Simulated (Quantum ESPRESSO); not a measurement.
**Energy of CrB4 along an even scaling of the cell**

System: CrB4 (5 atoms in the cell).
Method: Kohn-Sham DFT of a periodic cell, LDA, GBRV 1.5 LDA, spin-polarised (Quantum ESPRESSO 7.5).

The 7 runs differ only in the geometry, by an even scaling of the cell at fixed fractional positions. The structure derives from an entry of the Crystallography Open Database.

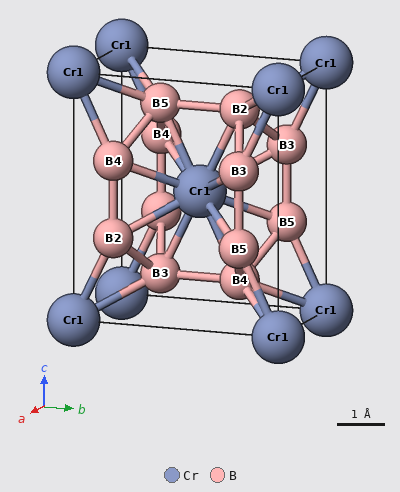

Figure 1. The structure of run 4 (ball-and-stick view of the cell 2 times as large as that of the calculation, set on its symmetry axes, seen slightly off an axis; atoms are numbered from 1 in the order of the input). An atom can appear more than once, as a periodic image.

**Input of run 4**
```
&CONTROL
  calculation = 'scf'
  prefix = 'pwscf'
  outdir = './tmp'
  pseudo_dir = './pseudo'
  tprnfor = .true.
  tstress = .true.
  disk_io = 'nowf'
/
&SYSTEM
  ibrav = 0
  nat = 5
  ntyp = 2
  ecutwfc = 45
  ecutrho = 360
  nbnd = 23
  occupations = 'smearing'
  smearing = 'fd'
  degauss = 0.00367493
  nspin = 2
  starting_magnetization(1) = 0.2143
  starting_magnetization(2) = 0
/
&ELECTRONS
  conv_thr = 1d-09
  electron_maxstep = 120
  mixing_beta = 0.3
/
ATOMIC_SPECIES
Cr    51.9961 cr_lda_v1.5.uspp.F.UPF
B     10.8100 b_lda_v1.4.uspp.F.UPF
CELL_PARAMETERS angstrom
  -1.4358500000    2.3741000000    2.7428000000
   1.4358500000   -2.3741000000    2.7428000000
   1.4358500000    2.3741000000   -2.7428000000
ATOMIC_POSITIONS crystal
Cr     0.0000000000    0.0000000000    0.0000000000
B      0.5374000000    0.3441000000    0.1933000000
B      0.4626000000    0.6559000000    0.8067000000
B      0.8492000000    0.6559000000    0.1933000000
B      0.1508000000    0.3441000000    0.8067000000
K_POINTS automatic
9 9 9 0 0 0
```

Command:
```bash
OMP_NUM_THREADS=1 mpirun -n 2 pw.x -nk 2 -in pw.in > pw.out
```

Lattice vectors (Å) and fractional positions of run 4:
```
  -1.435850    2.374100    2.742800
   1.435850   -2.374100    2.742800
   1.435850    2.374100   -2.742800
Cr  0.000000  0.000000  0.000000
B   0.537400  0.344100  0.193300
B   0.462600  0.655900  0.806700
B   0.849200  0.655900  0.193300
B   0.150800  0.344100  0.806700
```

Run 6 differs from it as follows:
```diff
-  -1.4358500000    2.3741000000    2.7428000000
-   1.4358500000   -2.3741000000    2.7428000000
-   1.4358500000    2.3741000000   -2.7428000000
+  -1.4547449300    2.4053417406    2.7788936128
+   1.4547449300   -2.4053417406    2.7788936128
+   1.4547449300    2.4053417406   -2.7788936128
```

**Results, with one run withheld**

| run | volume per atom (Å³) | free energy per atom, from the lowest run given (meV) | pressure (GPa) |
| --- | --- | --- | --- |
| 1 | 7.031 | 2.13 | 5.61 |
| 2 | 7.181 | 0.00 | −1.07 |
| 3 | 7.330 | 3.82 | −7.12 |
| 4 | 7.480 | 13.00 | −12.59 |
| 5 | 7.629 | 27.04 | −17.55 |
| 6 | 7.779 | ? | ? |
| 7 | 7.929 | 67.94 | −26.09 |

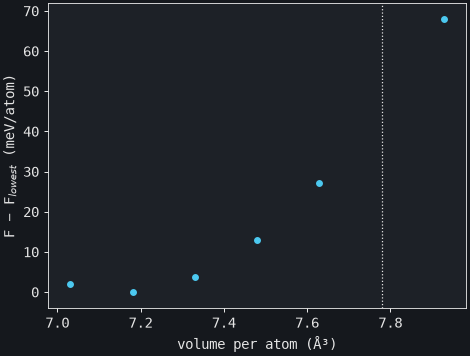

Figure 2. Free energy per atom of the runs given; the dotted line marks run 6.

What should run 6 give?

A cubic polynomial in V^(−2/3) (the Birch–Murnaghan form), fitted to the 6 runs given, misses them by at most 0.03 meV per atom. With x = V^(−2/3) − 0.26286 Å⁻², it reads F = 8.7376 − 2755.3 x + 2.1538e+05 x² − 23455 x³ (meV per atom). At run 6 it gives 45.49 meV per atom, and the run itself gives 45.50. The slope of the fit gives a pressure −dF/dV of −21.93 GPa there, and the run prints −22.03 GPa. The two needn't agree exactly: the fit is approximate, and the printed stress carries an error of its own. The fit has its minimum at 7.157 Å³ per atom, where V d²F/dV² gives 310 GPa. Cell shape and fractional positions are held, so this is the stiffness under even scaling; the relaxed bulk modulus wasn't computed.

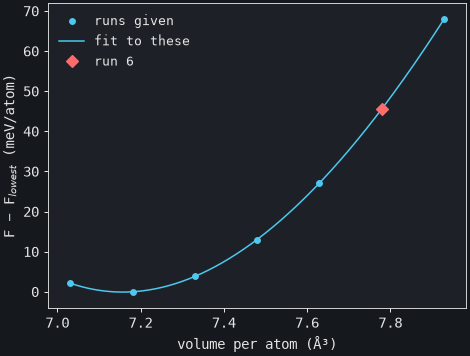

Figure 3. The fit and the withheld run.

**Some lines of the output (run 6)**
```
[...]
     total energy              =    -201.11853527 Ry
     total energy              =    -201.12974421 Ry
     total energy              =    -201.12935679 Ry
     total energy              =    -201.13130016 Ry
     total energy              =    -201.13141174 Ry
     total energy              =    -201.13146596 Ry
     total energy              =    -201.13147974 Ry
     total energy              =    -201.13148022 Ry
     total energy              =    -201.13148035 Ry
     the Fermi energy is    12.6786 ev
!    total energy              =    -201.13148035 Ry
     The total energy is F=E-TS. E is the sum of the following terms:
     Computing stress (Cartesian axis) and pressure
          total   stress  (Ry/bohr**3)                   (kbar)     P=     -220.30
```

Notes on the run: negative rho.

Cost: 7 timed runs behind this (LDA single point; inputs of 5 atoms) took 56 s to 1.9 min of wall time each (median 60 s), on 2 MPI ranks of Arm Neoverse V2. The hosts were shared with other jobs.
